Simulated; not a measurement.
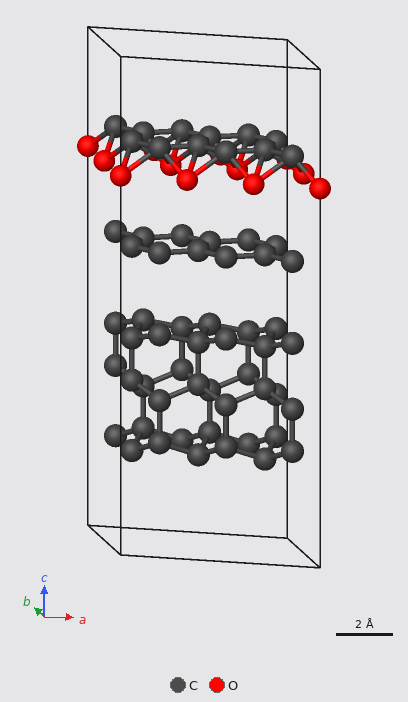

Fig. 1: The structure as given in the input (ball-and-stick view of the 3 × 2 repeat of the cell, with the vacuum cut short, seen slightly off an axis). An atom can appear more than once, as a periodic image.

**Geometry relaxation of C10O (part 1 of 5)**

The run: geometry relaxation of C10O (slab, 11 atoms in the cell). Method and program: DFT PBEsol, scalar-relativistic, plane waves, PAW, spin-polarised.

The structure derives from an entry of the Crystallography Open Database. The input holds or restrains some coordinates. It belongs to a series of runs on one base structure; here: O put at a hollow C-C site. Figures and captions count atoms from 1; the log counts them from 0 in places.

The input
```yaml
crystal:
  lattice:
    - [2.4988149563, 0.0, 0.0]
    - [-1.2494074781, 2.1640372315, 0.0]
    - [0.0, 0.0, 27.8442861088]
  atoms:
    - { symbol: C, position: [0.3333333333, 0.6666666667, 0.3052690942] }
    - { symbol: C, position: [0.6666666667, 0.3333333333, 0.3240382868] }
    - { symbol: C, position: [0.6666666667, 0.3333333333, 0.3799852434] }
    - { symbol: C, position: [0.3333333333, 0.6666666667, 0.398754436] }
    - { symbol: C, position: [0.3333333333, 0.6666666667, 0.4547013927] }
    - { symbol: C, position: [0.6666666667, 0.3333333333, 0.4675208682] }
    - { symbol: C, position: [0.6666666667, 0.3333333333, 0.5763523093] }
    - { symbol: C, position: [0.3333333333, 0.6666666667, 0.5766645208] }
    - { symbol: C, position: [0.3333333333, 0.6666666667, 0.716043567] }
    - { symbol: C, position: [0.6666666667, 0.3333333333, 0.7160454443] }
    - { symbol: O, position: [0.0, 0.0, 0.6815679936], spin: 2.0 }
basis:
  ecutwfc: 420
kpoints:
  mp_grid: { grid: [12, 12, 1] }
hamiltonian:
  xc: pbesol
scf:
  occupations: { method: gaussian, width: 0.05 }
output:
  forces: true
  eigenvalues: true
  populations: true
  write_density: true
  write_potential: true
  elf: true
  volumetric_format: npy
magnetization:
  spin_polarized: true
relax:
  adjacent_minimum: "off"
  f_tol: 0.03
  max_steps: 70
  constraints: [{ sites: [0, 1, 2, 3, 4] }]
efield:
  axis: 3
  dipole_correction: true
  ramp_width: 0.04
```

Launch command:
```bash
dft run input.yaml --threads 2 --pin off --max-ram 5120MiB --backend cpu --events-out ev --progress --plain --runs-dir out
```

What the program printed
```
Engine: dft, x86_64-unknown-linux-gnu
Pseudopotentials: kind: paw
Pseudopotential: C, paw, valence charge 4, recommended cutoff 420 eV (normal), C.paw
Pseudopotential: O, paw, valence charge 6, recommended cutoff 420 eV (normal), O.paw
Functional definition: PBEsol
  exchange = pbesol_x
  correlation = pbesol_c
Crystal: 11 atoms, lattice volume = 150.569 Å³
Basis set: ecut = 420 eV, 2883 PW (Γ), exchange–correlation on 36×36×384 points (8 copies of the dense FFT grid, shifted against one another)
Bands: 35, of which v1, the nominal top of the filled ones, is band 23 counted from 1 (22 counted from 0)
Symmetry: 6 space group operations
k-points: 19 of 144 (time reversal used)
Non-local potential: C, projectors of the file, l = 0: 2, l = 1: 2, l = 2: 1
Non-local potential: O, projectors of the file, l = 0: 2, l = 1: 2, l = 2: 1
PAW form: soft (Blöchl's): semilocal exchange-correlation on the pseudo side does not see the compensation charge
PAW frozen core: C, regenerated for the run's functional, and the local potential with it (the file was generated under x = pbe(κ = 0.804, μ = 0.2195149727645171), c = pbe(β = 0.06672455060314922))
PAW frozen core: O, regenerated for the run's functional, and the local potential with it (the file was generated under x = pbe(κ = 0.804, μ = 0.2195149727645171), c = pbe(β = 0.06672455060314922))
PAW one-centre angular grid: C, 110 points (default); XC on 64 Gauss nodes
PAW one-centre angular grid: O, 110 points (default); XC on 64 Gauss nodes
Starting moments: Σ|m| = 2 μB on 1 of 11 sites
Initial wavefunctions: pseudopotential atomic-orbital guess
Functional: x = pbesol(κ = 0.804, μ = 0.12345679012345678), c = pbesol(β = 0.046)
```

Run time: the PBEsol relaxation behind this (11 atoms in its input) took 93 s of wall time on 2 threads of Intel Xeon 6975P-C (Granite Rapids), with a peak memory of 0.7 GiB. The host was shared, so the time is rough. The program was a development build.
